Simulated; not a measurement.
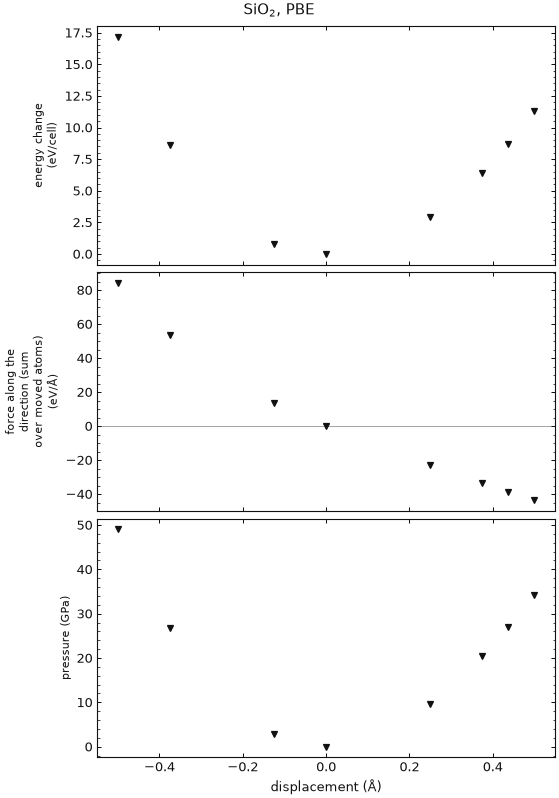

The picture above shows the energy change, force along the direction (sum over moved atoms) and pressure against displacement for SiO₂, space group P3_121 (No. 152).

Starting cell:
```yaml
crystal:
  lattice:
    - [5.02014, 0.00000, 0.00000]
    - [-2.51007, 4.34757, 0.00000]
    - [0.00000, 0.00000, 5.50896]
  atoms:
    - { symbol: Si, position: [0.47651, 0.00000, 0.33333] }
    - { symbol: Si, position: [0.00000, 0.47651, 0.66667] }
    - { symbol: Si, position: [0.52349, 0.52349, 0.00000] }
    - { symbol: O, position: [0.41446, 0.25578, 0.20544] }
    - { symbol: O, position: [0.74422, 0.15869, 0.53877] }
    - { symbol: O, position: [0.84131, 0.58554, 0.87211] }
    - { symbol: O, position: [0.25578, 0.41446, 0.79456] }
    - { symbol: O, position: [0.15869, 0.74422, 0.46123] }
    - { symbol: O, position: [0.58554, 0.84131, 0.12789] }
```

How it was computed, with an electronic-structure code: all atoms of one element of a crystal moved along a line, all else fixed, by plane-wave density functional theory with PAW datasets, free energies less that of the undisturbed cell, pressure positive in compression; scalar-relativistic. Level: PBE, no spin polarisation.

```csv
setting,value
wave cutoff,420 eV
k mesh,6×6×4
occupations,Gaussian
smearing width,0.05 eV
k shift,"(0, 0, 0) (mesh steps)"
start,relaxed
moved element,Si
direction,"(0.7071, 0.7071, 0) (Cartesian unit vector)"
```

The points at displacement −0.2500 Å and 0.1250 Å are left out of the plot. What values does the calculation give there?

| displacement (Å) | energy change (eV/cell) | force along the direction (sum over moved atoms) (eV/Å) | pressure (GPa) |
| --- | --- | --- | --- |
| −0.2500 | 3.5 | 30 | 11.4 |
| 0.1250 | 0.7 | −12 | 2.5 |

Note: atoms far too close at some points of the scan.

Run times: 10 of the runs behind this (PBE single point; inputs of 9 atoms) took 5.9 to 10 s of wall time each (median 7.4 s), on 2 threads of Intel Xeon 6975P-C (Granite Rapids) or Intel Xeon at 2.5 GHz (Skylake/Cascade Lake). Launch command: `dft run input.yaml --threads 2 --pin off --max-ram 5120MiB --backend cpu --events-out ev --progress --plain --runs-dir out`. The hosts were shared with other jobs. The program was a development build.
